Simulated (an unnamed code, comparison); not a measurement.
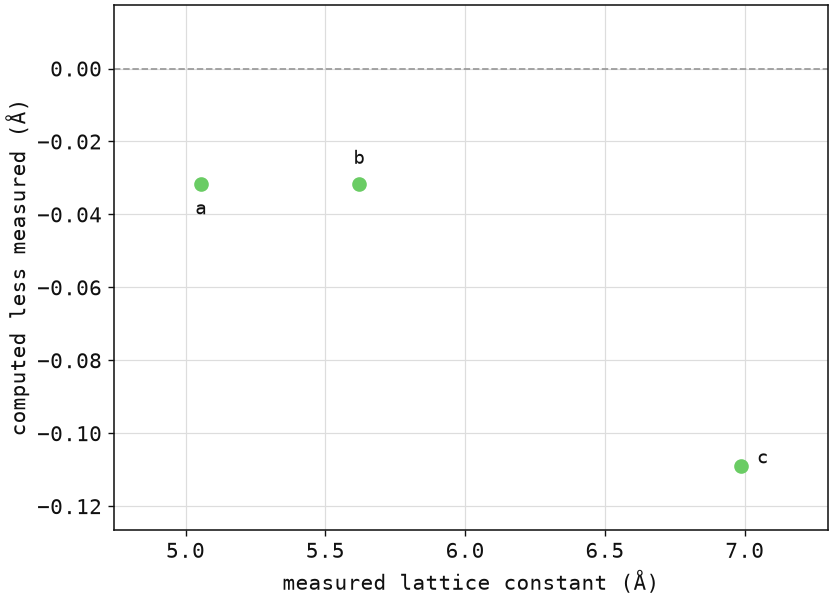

Comparison of calculated and measured values of the lattice constant for B (orthorhombic gamma-B28), space group Pnnm (No. 58). The deviations are plotted against the measured values.

The measurement: X-ray diffraction; powder.

The mean deviation, computed less measured, is −0.057 Å and the mean absolute deviation 0.057 Å; every computed value is too low. The largest miss is that of c: 6.878 computed against 6.987 Å measured. The values, computed (measured): a 5.023 (5.054); b 5.588 (5.620); c 6.878 (6.987).

How it was computed, with the unnamed code: density functional and related methods for the ideal system with static nuclei, beside a published experiment.

- method: PBEsol
- wave cutoff: 420 eV
- k mesh: 6x6x4

Timing: 6 of the runs behind this (unnamed code; inputs of 28 atoms) took 8.7 s to 2 min of wall time each (median 98 s), on 8 threads of Intel Xeon at 2.5 GHz (Skylake/Cascade Lake). The hosts were shared with other jobs. The unnamed code was a development build.
